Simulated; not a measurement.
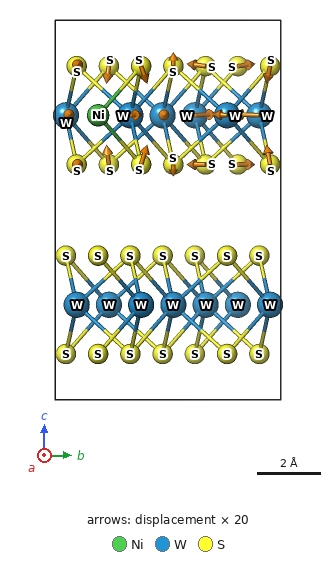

A relaxation of a defect cell of composition NiW13S28. The starting structure is drawn; orange arrows show the displacements, magnified 20 times.

The picture is a ball-and-stick view of the cell of the calculation, seen along the a axis.

Case: Ni on a W site (d), charge +0, atoms relaxed at the host's cell.

All numbers below come from an electronic-structure code, DFT PBE+D3(BJ), scalar-relativistic, plane waves, PAW. Set-up: plane-wave cutoff 420 eV; k-point mesh 2 × 2 × 2; occupations gaussian; smearing width 0.01 eV; collinear spin; atoms relaxed in a fixed cell; force threshold 0.025 eV/Å; at most 45 steps.

Describe the change and its energy.

The largest moves, 0.045 Å, are those of W atoms. Largest moves by element: W 0.045 Å, S 0.034 Å, Ni 0.002 Å. The cell doesn't change. Among the contacts that change: W–W 3.154 → 3.214 Å, W–W 3.154 → 3.110 Å, Ni–S 2.407 → 2.394 Å, S–W 2.407 → 2.398 Å. Bond angles that change, for instance: S–W–S 135.6° → 133.0°. Over 6 accepted moves (8 points after the start) the energy falls by 81.2 meV per cell of the calculation. The largest force component goes from 0.51 to 0.0012 eV/Å. The line search rejected the trial step at point 4 of the run, counted from 0. 1 step only repeated the SCF at the same geometry. The run took 6.2 min on 4 threads of AMD EPYC 7R43 64-Core Processor (Zen 3), on a shared host, peak memory 3.7 GiB.

Limits of the set-up: the periodic images lie only 8.3 Å apart, so the values are limited by the cell's size.
